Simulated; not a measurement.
**Single-point calculation, with input and output: CuI (part 2 of 2)**

CuI (F-43m, 2 atoms in the cell); DFT, PBE, PAW with the program's default frozen-core files, fully relativistic files with spin-orbit coupling; cutoff 420 eV, 9×9×9 k-mesh, Fermi–Dirac smearing of 0.03 eV. The structure derives from an entry of the Crystallography Open Database. It belongs to a series of runs on one base structure; here: spin-orbit coupling on, PAW files.

Geometry of the input (Å; fractional positions):
```
0.0000  3.0315  3.0315
3.0315  0.0000  3.0315
3.0315  3.0315  0.0000
Cu 0.7500  0.7500  0.7500
I  0.0000  0.0000  0.0000
```

### Output, continued
```
  k-point 34: bands = ["-103.3255", "-103.3255", "-62.4920", "-62.4920", "-59.9060", "-59.9060", "-59.9060", "-59.9060", "-38.5583", "-38.5583", "-38.5582", "-38.5582", "-36.8482", "-36.8481", "-36.8453", "-36.8453", "-36.8452", "-36.8452", "-5.1255", "-5.1225", "2.7220", "3.0829", "3.4067", "3.8405", "4.3807", "4.4169", "6.0889", "6.1759", "6.3203", "6.3269", "6.3713", "6.4812", "6.5590", "6.6251", "6.9035", "6.9885", "12.2585", "12.6058", "12.7128", "12.8001", "13.8831", "13.9339", "15.2224", "15.2494"]
```

### File rho_z.tsv
```
# z_ang	rho[e/angstrom^3]	m_x[e/angstrom^3]	m_y[e/angstrom^3]	m_z[e/angstrom^3]	m_norm[e/angstrom^3]
# format = dft-planar-average/11
# lattice	0.000000000	3.031500000	3.031500000
# lattice	3.031500000	0.000000000	3.031500000
# lattice	3.031500000	3.031500000	0.000000000
# sites	2
# site	29	4.547250000	4.547250000	4.547250000
# site	53	0.000000000	0.000000000	0.000000000
0.000000	1.090856e0	0.000000e0	0.000000e0	0.000000e0	0.000000e0
0.142906	1.019958e0	0.000000e0	0.000000e0	0.000000e0	0.000000e0
0.285813	8.668057e-1	0.000000e0	0.000000e0	0.000000e0	0.000000e0
0.428719	6.644450e-1	0.000000e0	0.000000e0	0.000000e0	0.000000e0
0.571625	4.640879e-1	0.000000e0	0.000000e0	0.000000e0	0.000000e0
0.714531	3.128908e-1	0.000000e0	0.000000e0	0.000000e0	0.000000e0
0.857438	2.251631e-1	0.000000e0	0.000000e0	0.000000e0	0.000000e0
1.000344	1.771839e-1	0.000000e0	0.000000e0	0.000000e0	0.000000e0
1.143250	1.427109e-1	0.000000e0	0.000000e0	0.000000e0	0.000000e0
1.286157	1.150917e-1	0.000000e0	0.000000e0	0.000000e0	0.000000e0
1.429063	9.464384e-2	0.000000e0	0.000000e0	0.000000e0	0.000000e0
1.571969	8.058314e-2	0.000000e0	0.000000e0	0.000000e0	0.000000e0
1.714875	7.260497e-2	0.000000e0	0.000000e0	0.000000e0	0.000000e0
1.857782	7.077086e-2	0.000000e0	0.000000e0	0.000000e0	0.000000e0
2.000688	7.581758e-2	0.000000e0	0.000000e0	0.000000e0	0.000000e0
2.143594	9.083949e-2	0.000000e0	0.000000e0	0.000000e0	0.000000e0
2.286500	1.248729e-1	0.000000e0	0.000000e0	0.000000e0	0.000000e0
2.429407	1.942718e-1	0.000000e0	0.000000e0	0.000000e0	0.000000e0
2.572313	3.267944e-1	0.000000e0	0.000000e0	0.000000e0	0.000000e0
2.715219	5.665186e-1	0.000000e0	0.000000e0	0.000000e0	0.000000e0
2.858126	9.460108e-1	0.000000e0	0.000000e0	0.000000e0	0.000000e0
3.001032	1.408968e0	0.000000e0	0.000000e0	0.000000e0	0.000000e0
3.143938	1.762347e0	0.000000e0	0.000000e0	0.000000e0	0.000000e0
3.286844	1.799995e0	0.000000e0	0.000000e0	0.000000e0	0.000000e0
3.429751	1.528325e0	0.000000e0	0.000000e0	0.000000e0	0.000000e0
3.572657	1.178603e0	0.000000e0	0.000000e0	0.000000e0	0.000000e0
3.715563	9.671344e-1	0.000000e0	0.000000e0	0.000000e0	0.000000e0
3.858470	9.352902e-1	0.000000e0	0.000000e0	0.000000e0	0.000000e0
4.001376	1.003326e0	0.000000e0	0.000000e0	0.000000e0	0.000000e0
4.144282	1.076091e0	0.000000e0	0.000000e0	0.000000e0	0.000000e0
```

### File v_z.tsv
```
# z_ang	v_es[eV]	v_tot[eV]	b_x[eV]	b_y[eV]	b_z[eV]
# format = dft-planar-average/11
# xc	pbe
# density_cutoff_ev	1680
# datasets	Cu=:simpson_from_first_knot:soft	I=:simpson_from_first_knot:soft
# lattice	0.000000000	3.031500000	3.031500000
# lattice	3.031500000	0.000000000	3.031500000
# lattice	3.031500000	3.031500000	0.000000000
# sites	2
# site	29	4.547250000	4.547250000	4.547250000
# site	53	0.000000000	0.000000000	0.000000000
0.000000	5.545105e0	-5.373763e0	0.000000e0	0.000000e0	0.000000e0
0.142906	5.933324e0	-4.676128e0	0.000000e0	0.000000e0	0.000000e0
0.285813	6.033728e0	-4.223585e0	0.000000e0	0.000000e0	0.000000e0
0.428719	6.072021e0	-3.767472e0	0.000000e0	0.000000e0	0.000000e0
0.571625	6.219320e0	-3.131951e0	0.000000e0	0.000000e0	0.000000e0
0.714531	6.602672e0	-2.195284e0	0.000000e0	0.000000e0	0.000000e0
0.857438	7.275594e0	-9.433665e-1	0.000000e0	0.000000e0	0.000000e0
1.000344	8.197917e0	5.303131e-1	0.000000e0	0.000000e0	0.000000e0
1.143250	9.221162e0	2.065158e0	0.000000e0	0.000000e0	0.000000e0
1.286157	1.013130e1	3.432835e0	0.000000e0	0.000000e0	0.000000e0
1.429063	1.076752e1	4.458639e0	0.000000e0	0.000000e0	0.000000e0
1.571969	1.112024e1	5.095770e0	0.000000e0	0.000000e0	0.000000e0
1.714875	1.126005e1	5.339352e0	0.000000e0	0.000000e0	0.000000e0
1.857782	1.121925e1	5.270985e0	0.000000e0	0.000000e0	0.000000e0
2.000688	1.099783e1	4.962616e0	0.000000e0	0.000000e0	0.000000e0
2.143594	1.051561e1	4.220536e0	0.000000e0	0.000000e0	0.000000e0
2.286500	9.668630e0	2.881099e0	0.000000e0	0.000000e0	0.000000e0
2.429407	8.473918e0	1.068402e0	0.000000e0	0.000000e0	0.000000e0
2.572313	7.068392e0	-1.011555e0	0.000000e0	0.000000e0	0.000000e0
2.715219	5.635535e0	-3.138706e0	0.000000e0	0.000000e0	0.000000e0
2.858126	4.287536e0	-5.155671e0	0.000000e0	0.000000e0	0.000000e0
3.001032	3.012196e0	-7.049126e0	0.000000e0	0.000000e0	0.000000e0
3.143938	1.815473e0	-8.768679e0	0.000000e0	0.000000e0	0.000000e0
3.286844	8.410432e-1	-1.014297e1	0.000000e0	0.000000e0	0.000000e0
3.429751	2.951566e-1	-1.097444e1	0.000000e0	0.000000e0	0.000000e0
3.572657	3.285372e-1	-1.111853e1	0.000000e0	0.000000e0	0.000000e0
3.715563	9.727897e-1	-1.055286e1	0.000000e0	0.000000e0	0.000000e0
3.858470	2.109366e0	-9.396397e0	0.000000e0	0.000000e0	0.000000e0
4.001376	3.467869e0	-7.919395e0	0.000000e0	0.000000e0	0.000000e0
4.144282	4.702466e0	-6.483395e0	0.000000e0	0.000000e0	0.000000e0
```

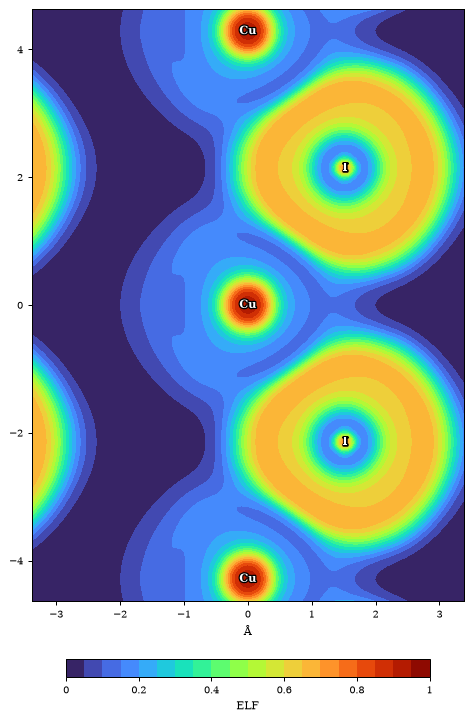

**Figure 1.** ELF on the (101) plane of the conventional cell. Atoms in the plane: Cu and I. Cu–I (2.63 Å): the ELF is about 0.55 at the midpoint. The strong features right at Cu lie inside the PAW spheres (semicore, d or f shells) and say nothing about bonding. The plotted fields are those of the smooth pseudo-waves, so they aren't physical inside the PAW spheres.

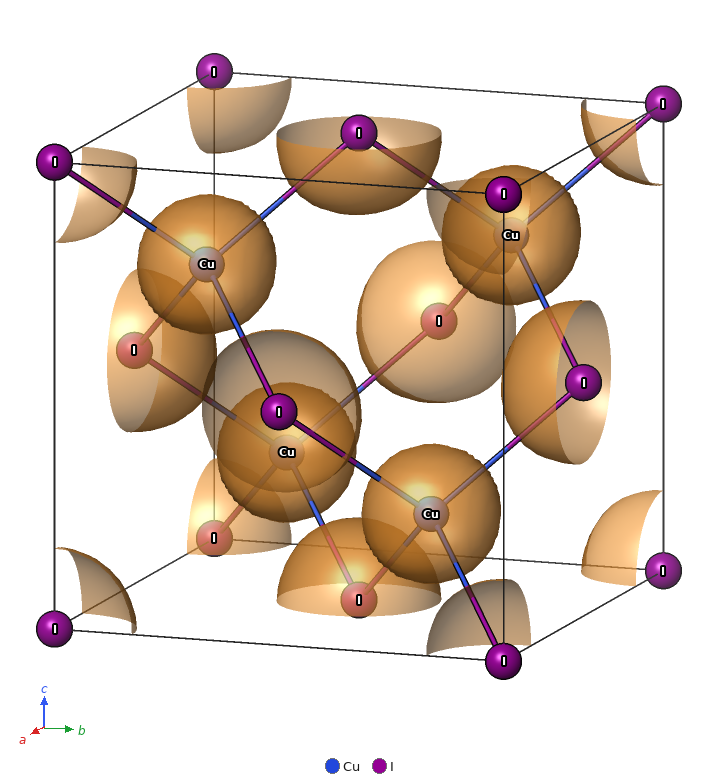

**Figure 2.** Isosurface of the valence electron density at 0.6 e/Å³ (orange), seen slightly off an axis. Sticks mark near contacts. The outline is the cell set on symmetry axes. At this value the density breaks into separate islands; it holds about 80 % of the electrons treated as valence (semicore included). It is pinched off along the Cu–I (2.63 Å) contacts. On the grid the lowest density along these lines, outside the cores, is 0.36 e/Å³ (Cu–I, 2.63 Å).

### Results in brief

```json
{"quantity": "outcome", "value": "converged"}
{"quantity": "space group (tolerance 0.01 Å)", "value": "F-43m (216)"}
{"quantity": "electrons treated", "value": "36"}
{"quantity": "free energy", "value": "−14141.7645 eV"}
{"quantity": "Fermi energy", "value": "8.810 eV"}
{"quantity": "net moment of the cell", "value": "0.00 μB"}
{"quantity": "integrated absolute moment", "value": "0.00 μB"}
{"quantity": "pressure", "value": "0.38 GPa"}
{"quantity": "field gradient V_zz (10²¹ V/m²)", "value": "zero at all sites"}
{"quantity": "largest force (length of the vector)", "value": "under 0.001 eV/Å"}
{"quantity": "wall time", "value": "83 s"}
{"quantity": "peak memory", "value": "0.68 GiB"}
```

Hardware used: one thread of Arm Neoverse V1. The host was shared, and the program was a development build.
